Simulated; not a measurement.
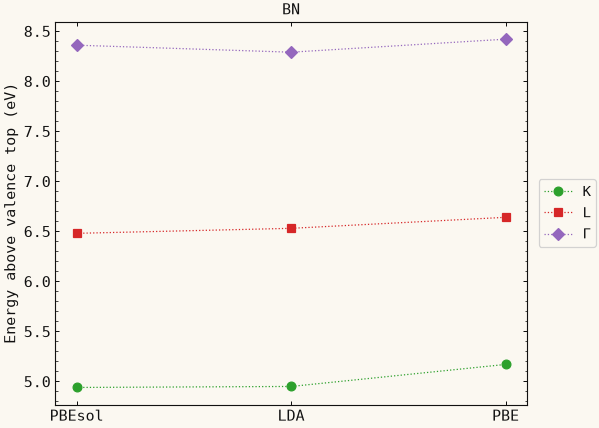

Lowest conduction level at each named k point, counted from the valence-band top at Γ, by several methods on one cell of wurtzite BN, space group P6_3mc, 4 atoms in the cell, volume scaled by a factor 0.98; a = 2.537 Å, c = 4.198 Å (hexagonal axes). All runs are without spin-orbit coupling and carry no moments. The cell is at 8 GPa in PBE.

| method | program | K (eV) | L (eV) | Γ (eV) |
| --- | --- | --- | --- | --- |
| PBEsol | LAPW | 4.94 | 6.48 | 8.36 |
| LDA | LAPW | 4.95 | 6.53 | 8.29 |
| PBE | LAPW | 5.17 | 6.64 | 8.42 |

Estimate the r2SCAN values. It was run as: r2SCAN, all-electron LAPW, 12×12×6 k mesh, Fermi-Dirac smearing of 0.05 eV.

A meta-GGA of this kind opens the gap over the LDA and GGA values shown, the highest of which is 5.17 eV (PBE) at K. r2SCAN gives 5.71 eV at K, 7.24 eV at L and 9.13 eV at Γ, which is +0.54 eV from PBE at K.

Does r2SCAN shift these levels rigidly from PBE?

The shifts are +0.54 eV at K, +0.60 eV at L and +0.71 eV at Γ, and at points that aren't plotted +0.74 eV (A), +0.58 eV (M) and +0.69 eV (H): over the named points that both runs hold, a spread of 0.20 eV on a mean of 0.64 eV, so one shift describes them only roughly.

How do the methods rank at K?

From low to high: PBEsol 4.94, LDA 4.95, PBE 5.17, r2SCAN 5.71 eV. Too close to rank are PBEsol against LDA.

Settings. PBEsol: all-electron LAPW, 12×12×6 k mesh, Fermi-Dirac smearing of 0.05 eV. LDA: all-electron LAPW, 12×12×6 k mesh, Fermi-Dirac smearing of 0.05 eV. PBE: all-electron LAPW, 12×12×6 k mesh, Fermi-Dirac smearing of 0.05 eV.

LDA, GGA and most meta-GGA functionals understate gaps. The usual form of BN is layered hexagonal.

Wall times with 4 atoms in the input: PBE single point, 12 s; LDA single point, 13 s; r2SCAN single point, 13 s; PBEsol single point, 23 s. They ran on 2 threads of various Arm Neoverse and Intel Xeon processors. Launch command of the longest: `dft run input.yaml --threads 2 --pin off --max-ram 8192MiB --backend cpu --events-out ev --progress --plain --runs-dir out`. This isn't a like-for-like benchmark. The hosts were shared, so the times are rough. The program was a development build.
